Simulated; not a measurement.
**Two runs on Ti3Al**

System: Ti3Al (Fm-3m, 4 atoms in the cell, total charge +0.1).
Method of run A: DFT PBE, scalar-relativistic, plane waves, PAW, spin-polarised.

The structure derives from a Materials Project entry. Text and figures count atoms from 1; the logs count them from 0 in places.

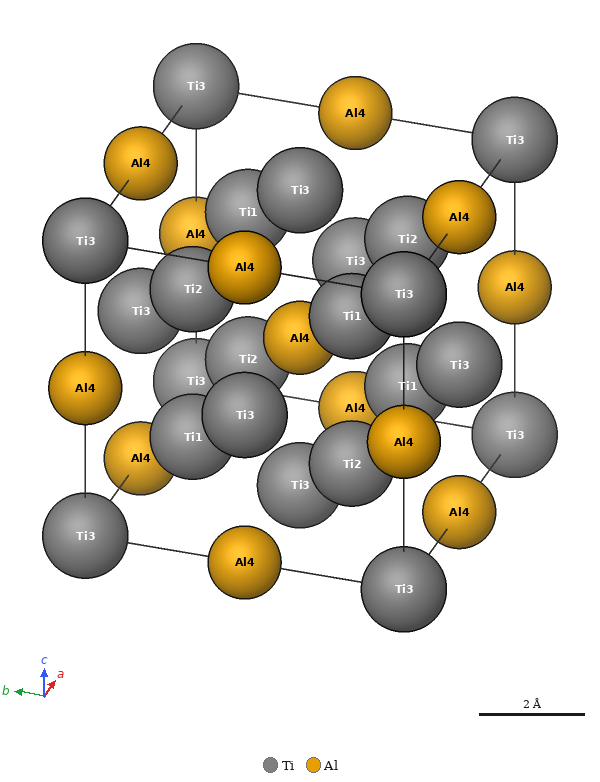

Figure 1. The structure as given in the input (spheres-only view of the cell 4 times as large as that of the calculation, set on its symmetry axes, seen at an oblique angle; atoms are numbered from 1 in the order of the input).

### Input file, run A
```yaml
crystal:
  lattice:
    - [0.0, 3.231781, 3.231781]
    - [3.231781, 0.0, 3.231781]
    - [3.231781, 3.231781, 0.0]
  atoms:
    - { symbol: Ti, position: [0.75, 0.75, 0.75], spin: 0.23 }
    - { symbol: Ti, position: [0.25, 0.25, 0.25], spin: 0.23 }
    - { symbol: Ti, position: [0.0, 0.0, 0.0], spin: 1.03 }
    - { symbol: Al, position: [0.5, 0.5, 0.5], spin: -0.03 }
magnetization:
  spin_polarized: true
total_charge: 0.1
basis:
  ecutwfc: 500
  fft_grid_basis: typed
kpoints:
  mp_grid: { grid: [10, 10, 10] }
hamiltonian:
  xc: pbe
scf:
  occupations: { method: gaussian, width: 0.05 }
output:
  forces: true
  stress: true
  eigenvalues: true
  bader: true
  write_density: true
  volumetric_format: npy
  populations: true
```

Command:
```bash
dft run input.yaml --threads 2 --pin off --max-ram 4096MiB --backend cpu --events-out ev --progress --plain --runs-dir out
```

Hardware: 2 threads of Intel Xeon @ 2.50GHz (Skylake/Cascade Lake), 32 GiB of memory available, shared host.

### Output, shortened to warnings, some set-up lines, iterations and results (run A)
```
Basis set: ecut = 500 eV, 1687 PW (Γ), exchange–correlation on 72×72×72 points (8 copies of the dense FFT grid, shifted against one another)
Symmetry: 48 space group operations
k-points: 47 of 1000
Initial density: superposition of atomic densities (chi_scale 0.1, normalization cell)
[...]
SCF iter   1: F=—  HF=-8037.444901 eV  |F-HF|=—  |Δ(HF+E_count)|=         —  Δρ=3.05e-2 (↑3.05e-2 ↓1.63e-2)  dr2=1.23e0  dr2_m=1.09e-1  M=0.934 μB ∫|m|=0.984 μB  β_m=0.30  …
SCF iter   2: F=—  HF=-8037.649944 eV  |F-HF|=—  |Δ(HF+E_count)|=   2.05e-1  Δρ=1.78e-2 (↑1.78e-2 ↓1.05e-2)  dr2=4.63e-1  dr2_m=3.44e-2  M=1.113 μB ∫|m|=1.158 μB  β_m=0.50  …
SCF iter   3: F=—  HF=-8038.222207 eV  |F-HF|=—  |Δ(HF+E_count)|=   5.72e-1  Δρ=7.09e-3 (↑7.09e-3 ↓5.07e-3)  dr2=5.95e-2  dr2_m=1.20e-2  M=1.514 μB ∫|m|=1.552 μB  β_m=0.75  …
SCF iter   4: F=—  HF=-8038.337507 eV  |F-HF|=—  |Δ(HF+E_count)|=   1.15e-1  Δρ=3.01e-3 (↑2.94e-3 ↓3.01e-3)  dr2=5.13e-3  dr2_m=4.48e-3  M=1.827 μB ∫|m|=1.879 μB  β_m=0.87  …
SCF iter   5: F=—  HF=-8038.340097 eV  |F-HF|=—  |Δ(HF+E_count)|=   2.59e-3  Δρ=2.82e-3 (↑2.82e-3 ↓7.98e-4)  dr2=5.91e-3  dr2_m=1.50e-3  M=1.924 μB ∫|m|=1.997 μB  β_m=0.76  …
SCF iter   6: F=—  HF=-8038.342044 eV  |F-HF|=—  |Δ(HF+E_count)|=   1.95e-3  Δρ=4.92e-4 (↑2.32e-4 ↓4.92e-4)  dr2=1.72e-4  dr2_m=6.74e-5  M=1.942 μB ∫|m|=2.019 μB  β_m=0.88  …
SCF iter   7: F=—  HF=-8038.342133 eV  |F-HF|=—  |Δ(HF+E_count)|=   8.85e-5  Δρ=2.96e-4 (↑2.96e-4 ↓1.88e-4)  dr2=1.88e-5  dr2_m=3.48e-5  M=1.943 μB ∫|m|=2.024 μB  β_m=0.94  …
SCF iter   8: F=—  HF=-8038.342154 eV  |F-HF|=—  |Δ(HF+E_count)|=   2.07e-5  Δρ=7.15e-5 (↑7.15e-5 ↓2.70e-5)  dr2=4.89e-6  dr2_m=9.62e-7  M=1.948 μB ∫|m|=2.032 μB  β_m=0.97  …
SCF iter   9: F=—  HF=-8038.342154 eV  |F-HF|=—  |Δ(HF+E_count)|=   6.00e-7  Δρ=1.55e-5 (↑7.35e-6 ↓1.55e-5)  dr2=1.65e-7  dr2_m=6.13e-8  M=1.949 μB ∫|m|=2.032 μB  β_m=0.99  …
SCF iter  10: F=—  HF=-8038.342154 eV  |F-HF|=—  |Δ(HF+E_count)|=   1.89e-7  Δρ=2.48e-6 (↑1.14e-6 ↓2.48e-6)  dr2=3.19e-9  dr2_m=1.64e-9  M=1.949 μB ∫|m|=2.032 μB  β_m=0.99  …
SCF iter  11: F=-8038.342154 eV  HF=-8038.342154 eV  |F-HF|=1.28e-8  |Δ(HF+E_count)|=   2.04e-9  Δρ=2.16e-6 (↑2.16e-6 ↓1.50e-6)  dr2=1.39e-8  dr2_m=2.55e-10  M=1.949 μB …
SCF 1 converged in 11 iterations: F = -8038.342154 eV  dr2 = 1.39e-8
SCF converged after 11 iterations
Magnetization: 1.9489 μB (20.4244 up, 18.4756 down)
Absolute magnetization: 2.0395 μB (∫|ρ↑−ρ↓|, with the PAW one-centre terms)
Spin contamination: 0.1016 ħ² per cell (⟨S²⟩ above its minimum at these occupations)
Per-site moments (μB) at R_I (Å): [(0.23987238164044447, 1.1545068337554991), (0.2398723816404442, 1.1545068337554991), (1.039515289540717, 1.1545068337554991), (-0.02843249244134464, 1.1545068337554991)]
Free energy (F): -8038.342154 eV
Harris-Foulkes:  -8038.342154 eV  (|F-HF|=1.28e-8)
Internal energy: -8038.336739 eV  (E = F + TS)
E sigma→0 (E₀):  -8038.339447 eV
Entropy (-TS):   -0.005415 eV (-1.354 meV/atom)
Fermi energy:    11.921680 eV
--- Per-component energies (eV) ---
  E_band       = -492.933514
  E_kinetic    = 839.804826
  E_local      = -2821.062827  (includes V_loc(G=0)·N_el)
  E_nonlocal   = 36.048826
  E_hartree    = 1182.068797
  E_xc         = -331.645620
  E_vxc        = -394.125585  (∫ρ·V_xc dr)
  E_paw        = -3611.155116  (= ΣΔE_a)
  E_vpaw       = -517.736924  (= ΣTr[D̂ρ^β])
  E_aug_tail   = 0.000267  (compensation charges beyond the density's cutoff)
  E_ewald      = -3332.395894
  E_smearing   = -0.005415  (= −TS)
  E_closure    = -0.000000  (closes the sum)
  E_deformation_potential = 2.109216  (in the stress; not in F)
  Σ components = -8038.342154   (vs F -8038.342154, Δ=0.00e0)
--- Forces (eV/Å), atoms counted from 1 ---
  atom   1  Ti    -0.00000000     0.00000000     0.00000000
  atom   2  Ti    -0.00000000    -0.00000000     0.00000000
  atom   3  Ti    -0.00000000     0.00000000     0.00000000
  atom   4  Al     0.00000000    -0.00000000    -0.00000000
  max |Σ_I F_I| component: 2.78e-17 eV/Å
--- Stress (GPa, compression-positive) ---
        1.487722       0.000000       0.000000
        0.000000       1.487722       0.000000
       -0.000000      -0.000000       1.487722
  P = ⅓ Tr σ = 1.4877 GPa (14.877 kbar)
--- Löwdin populations: 4 sites ---
  site symbol       q [e]    m [muB]
     0     Ti     11.5228     0.2780
     1     Ti     11.5228     0.2780
     2     Ti     11.6841     1.3418
     3     Al      3.8655    -0.0277
  spilling = 0.007834 (of n_electrons = 38.900000)
--- Bader charges: 4 sites ---
  site symbol  charge [e]  shift [e]    m [muB]
     0     Ti      0.5012     0.0005     0.3298
     1     Ti      0.5012     0.0005     0.3298
     2     Ti      0.2341     0.0002     1.2751
     3     Al     -1.1365     0.0007     0.0142
  estimated error of the sums over rays = 2.6e-4 e
```

For run B the input was changed thus:
```diff
-total_charge: 0.1
-  xc: pbe
+  xc: r2scan
```

How does run B compare with run A?

The total energies belong to different systems, so their difference says nothing on which is more stable or more accurate. The net moment of the cell goes from 1.95 to 2.42 μB. The pressure goes from 1.49 to −0.21 GPa. The functional changes from PBE to r2SCAN. A charged cell is computed with a uniform neutralising background, so its energy and pressure depend on the cell and aren't those of a real crystal. The SCF takes 15 iterations against 11. On the same kind of shared host run B took about 1.7 times as long.

### Output, shortened to warnings, some set-up lines, iterations and results (run B)
```
Basis set: ecut = 500 eV, 1687 PW (Γ), exchange–correlation on 144×144×144 points (64 copies of the dense FFT grid, shifted against one another)
Symmetry: 48 space group operations
k-points: 47 of 1000
Initial density: superposition of atomic densities (chi_scale 0.1, normalization cell)
[...]
SCF iter   1: F=—  HF=-8053.442045 eV  |F-HF|=—  |Δ(HF+E_count)|=         —  Δρ=3.32e-2 (↑3.32e-2 ↓2.44e-2)  dr2=2.26e0  dr2_τ=1.42e-2  dr2_m=4.32e-2  M=1.502 μB ∫|m|=1.532 …
SCF iter   2: F=—  HF=-8053.756881 eV  |F-HF|=—  |Δ(HF+E_count)|=   3.15e-1  Δρ=1.90e-2 (↑1.64e-2 ↓1.90e-2)  dr2=8.34e-1  dr2_τ=3.44e-3  dr2_m=1.82e-2  M=1.777 μB ∫|m|=1.852 …
SCF iter   3: F=—  HF=-8054.140097 eV  |F-HF|=—  |Δ(HF+E_count)|=   3.83e-1  Δρ=7.74e-3 (↑7.66e-3 ↓7.74e-3)  dr2=1.09e-1  dr2_τ=1.34e-3  dr2_m=9.80e-3  M=2.177 μB ∫|m|=2.343 …
SCF iter   4: F=—  HF=-8054.398522 eV  |F-HF|=—  |Δ(HF+E_count)|=         —  Δρ=5.96e-3 (↑5.96e-3 ↓4.74e-3)  dr2=6.10e-2  dr2_τ=6.44e-4  dr2_m=4.76e-3  M=2.423 μB ∫|m|=2.606 …
SCF iter   5: F=—  HF=-8054.435879 eV  |F-HF|=—  |Δ(HF+E_count)|=   3.74e-2  Δρ=3.83e-3 (↑3.83e-3 ↓3.50e-3)  dr2=3.86e-2  dr2_τ=2.50e-4  dr2_m=2.79e-4  M=2.449 μB ∫|m|=2.654 …
[... 6 lines ...]
SCF iter  12: F=—  HF=-8054.477045 eV  |F-HF|=—  |Δ(HF+E_count)|=   1.60e-7  Δρ=1.69e-5 (↑1.69e-5 ↓1.41e-5)  dr2=1.11e-7  dr2_τ=6.15e-9  dr2_m=1.16e-7  M=2.417 μB ∫|m|=2.666 …
SCF iter  13: F=—  HF=-8054.477046 eV  |F-HF|=—  |Δ(HF+E_count)|=   7.84e-7  Δρ=7.73e-6 (↑7.73e-6 ↓6.27e-6)  dr2=6.15e-8  dr2_τ=1.55e-9  dr2_m=9.02e-9  M=2.416 μB ∫|m|=2.665 …
SCF iter  14: F=—  HF=-8054.477046 eV  |F-HF|=—  |Δ(HF+E_count)|=   2.24e-7  Δρ=4.66e-6 (↑4.17e-6 ↓4.66e-6)  dr2=2.76e-8  dr2_τ=6.31e-10  dr2_m=2.74e-9  M=2.416 μB ∫|m|=2.665 …
SCF iter  15: F=-8054.477047 eV  HF=-8054.477047 eV  |F-HF|=1.08e-8  |Δ(HF+E_count)|=   1.62e-7  Δρ=1.28e-6 (↑1.03e-6 ↓1.28e-6)  dr2=1.75e-9  dr2_τ=2.78e-11  dr2_m=4.03e-10  …
SCF 1 converged in 15 iterations: F = -8054.477047 eV  dr2 = 1.75e-9
this state was not tested for a lower state beside it, because the mixer in use, unlike msr1, does not test its closes by its own steps (another_mixer; see scf.mixing.algorithm and scf.lower_state_search)
SCF converged after 15 iterations
Magnetization: 2.4159 μB (20.7080 up, 18.2920 down)
Absolute magnetization: 2.7048 μB (∫|ρ↑−ρ↓|, with the PAW one-centre terms)
Spin contamination: 0.2331 ħ² per cell (⟨S²⟩ above its minimum at these occupations)
Per-site moments (μB) at R_I (Å): [(0.2684891485633649, 1.1545068337554991), (0.26848914856336487, 1.1545068337554991), (1.3602747239021415, 1.1545068337554991), (-0.05773563407169958, 1.1545068337554991)]
Free energy (F): -8054.477047 eV
Harris-Foulkes:  -8054.477047 eV  (|F-HF|=1.08e-8)
Internal energy: -8054.472861 eV  (E = F + TS)
E sigma→0 (E₀):  -8054.474954 eV
Entropy (-TS):   -0.004185 eV (-1.046 meV/atom)
Fermi energy:    11.939157 eV
--- Per-component energies (eV) ---
  E_band       = -531.555949
  E_kinetic    = 842.313478
  E_local      = -2812.852245  (includes V_loc(G=0)·N_el)
  E_nonlocal   = 34.063827
  E_hartree    = 1176.441964
  E_xc         = -316.160499
  E_vxc        = -430.665270  (∫ρ·V_xc dr)
  E_paw        = -3645.063280  (= ΣΔE_a)
  E_vpaw       = -546.111700  (= ΣTr[D̂ρ^β])
  E_aug_tail   = 0.000267  (compensation charges beyond the density's cutoff)
  E_vtau       = 28.812966  (kinetic-family band-sum trace: ∫τ·v_τ [+ j·A + Jᵃ·Aᵃ] dr)
  E_ewald      = -3332.395894
  E_core_change = -0.820479  (= ΣΔE_core)
  E_smearing   = -0.004185  (= −TS)
  E_closure    = -0.000000  (closes the sum)
  Σ components = -8054.477047   (vs F -8054.477047, Δ=0.00e0)
--- Forces (eV/Å), atoms counted from 1 ---
  atom   1  Ti     0.00000000    -0.00000000     0.00000000
  atom   2  Ti    -0.00000000     0.00000000    -0.00000000
  atom   3  Ti    -0.00000000     0.00000000     0.00000000
  atom   4  Al     0.00000000    -0.00000000     0.00000000
  max |Σ_I F_I| component: 9.25e-18 eV/Å
--- Stress (GPa, compression-positive) ---
       -0.206249      -0.000000       0.000000
       -0.000000      -0.206249      -0.000000
       -0.000000      -0.000000      -0.206249
  P = ⅓ Tr σ = -0.2062 GPa (-2.062 kbar)
--- Löwdin populations: 4 sites ---
  site symbol       q [e]    m [muB]
     0     Ti     11.5058     0.3250
     1     Ti     11.5058     0.3250
     2     Ti     11.6526     1.7389
     3     Al      3.9634    -0.0861
  spilling = 0.009550 (of n_electrons = 39.000000)
--- Bader charges: 4 sites ---
  site symbol  charge [e]  shift [e]    m [muB]
     0     Ti      0.5680     0.0014     0.3725
     1     Ti      0.5680     0.0014     0.3725
     2     Ti      0.2825     0.0005     1.6791
     3     Al     -1.4185     0.0023    -0.0080
[...]
```

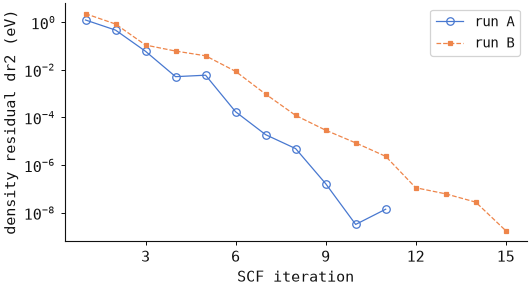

Figure 2. Convergence of the two runs: density residual dr2 against the SCF iteration. Run A takes 11 iterations in all, and run B takes 15.

### The two runs side by side

```tsv
quantity	run A	run B
outcome	converged	converged
free energy per atom (eV)	−2009.5855	−2013.6193
energy per atom, smearing taken to zero (eV)	−2009.5849	−2013.6187
gap on the mesh (eV)	0.00	0.00
net moment of the cell (μB)	1.95	2.42
absolute moment of the cell (μB)	2.04	2.70
pressure (GPa)	1.49	−0.21
largest force (eV/Å)	0.000	0.000
SCF iterations	11	15
irreducible k-points	47	47
plane waves at Γ	1687	1687
wall time (shared host)	26 s	45 s
```

For run B: Warnings: no lower state was ruled out.
